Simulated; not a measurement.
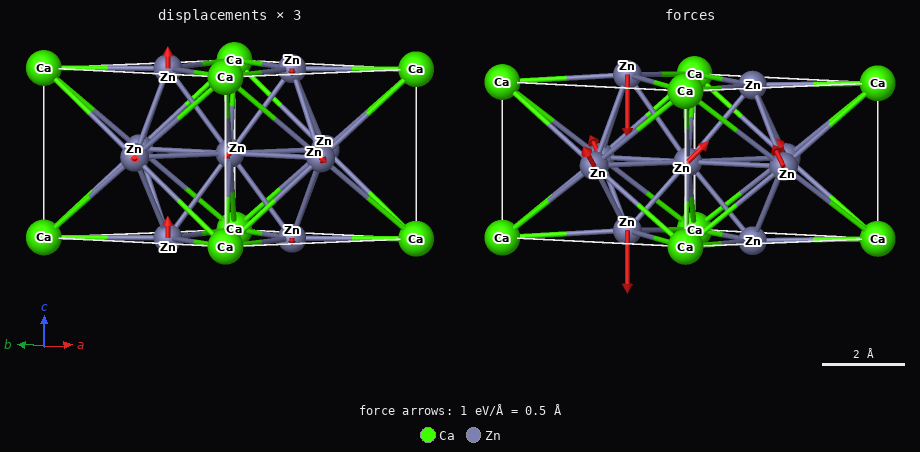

Left: solid CaZn5 (set up in P6/mmm) in its unrelaxed database cell, with red arrows for the displacements applied to it (without the part that the change of the cell carries along). Right: the displaced structure with the computed forces. Besides, the cell is strained by −8.2 % along c and +0.8 % across it (volume −6.7 %). A ball-and-stick model of the cell of the calculation, seen from a free direction.

Computed with an electronic-structure code, DFT PBEsol, scalar-relativistic, plane waves, PAW. (plane-wave cutoff 420 eV; k-point mesh 9 × 9 × 8; occupations gaussian; smearing width 0.1 eV; no spin polarisation)

### How do the forces relate to the distortion?

The Zn atoms are displaced by up to 0.18 Å (root mean square over those that move 0.10 Å) relative to the cell. No relaxation follows. Among the bonded contacts that change: Zn–Zn 2.597 → 2.265 to 2.616 Å, Ca–Zn 3.382 → 3.254 to 3.338 Å, Zn–Zn 2.654 → 2.587 to 2.764 Å, Ca–Zn 3.064 → 3.089 to 3.094 Å. The space group (tolerance 0.01 Å) goes from P6/mmm (No. 191) to P3 (No. 143). It costs 102 meV per atom. The pressure goes from −1.4 to 7.8 GPa. The principal stresses (compression positive) are 14.4 GPa along c and 4.5 GPa across it. The largest force is 3.1 eV/Å, on a Zn atom. The forces mostly point back along the displacements (cosine −0.94). It is metallic before and after.

Of two timed runs behind this (PBEsol single point; inputs of 6 atoms), the shorter took 41 s of wall time and the longer 2 min, on one thread (processor not recorded). The program was a development build.
